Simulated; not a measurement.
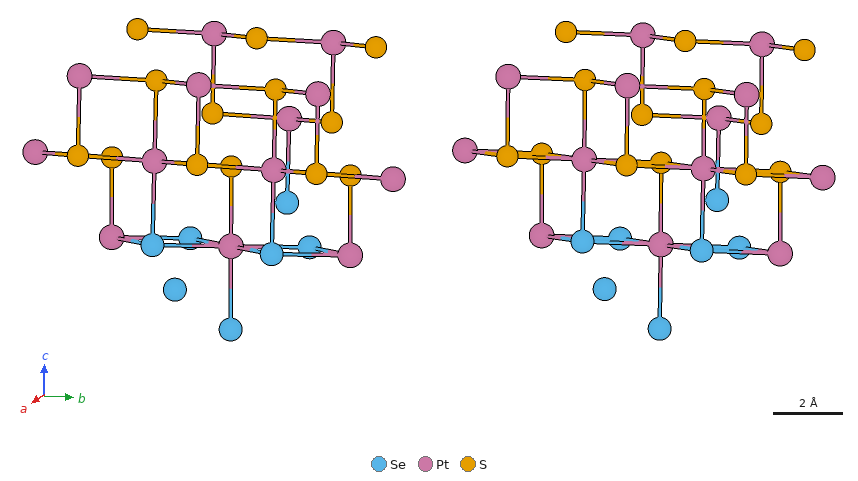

Two geometries of an interface cell of composition PtSeS, drawn at one scale. One is the start of a relaxation, the other its converged end. The picture is a ball-and-stick view of the atoms within 5.8 Å of the atom that moves most (axes of the conventional cell (2 times the calculation's cell)), seen slightly off an axis. Lengths and directions refer to the drawn axes.

Level of theory: DFT r2SCAN, scalar-relativistic, plane waves, PAW. Settings: plane-wave cutoff 500 eV; k-point mesh 10 × 5 × 2; occupations gaussian; smearing width 0.02 eV; no spin polarisation; cell relaxed at fixed a, b, gamma; force threshold 0.02 eV/Å; at most 70 steps.

**Which one is relaxed?**

The left one is the relaxed one. Case: coherent stack. After 4 accepted moves (5 points after the start) the energy has fallen by 80.4 meV per cell of the calculation. Largest force component: 0.58 eV/Å at the start, 0.0056 eV/Å at the end. Pressure: −1.27 GPa at the start and −1.29 GPa at the end. At 1 point the geometry stayed and the basis and grid were re-selected for the new cell (energy shift of 0.2 meV per cell of the calculation at most each time). The largest moves relative to the cell, 0.18 Å, are those of S atoms. By element the largest moves are S 0.18 Å, Se 0.17 Å, Pt 0.13 Å. The volume changes by +0.3 %, with a unchanged at 13.295 Å, b unchanged at 3.718 Å, c 21.949 → 22.019 Å (+0.3 %), β 93.2° → 93.7°. Near-neighbour distances that change, for instance: Pt–S 2.458 → 2.397 Å, Pt–Se 2.441 → 2.498 Å, Pt–Se 2.515 → 2.500 Å, Pt–S 2.382 → 2.395 Å. Cost: 20 min on 4 threads of Intel(R) Xeon(R) Platinum 8259CL CPU @ 2.50GHz (Skylake/Cascade Lake) (shared host), peak memory 6.9 GiB.
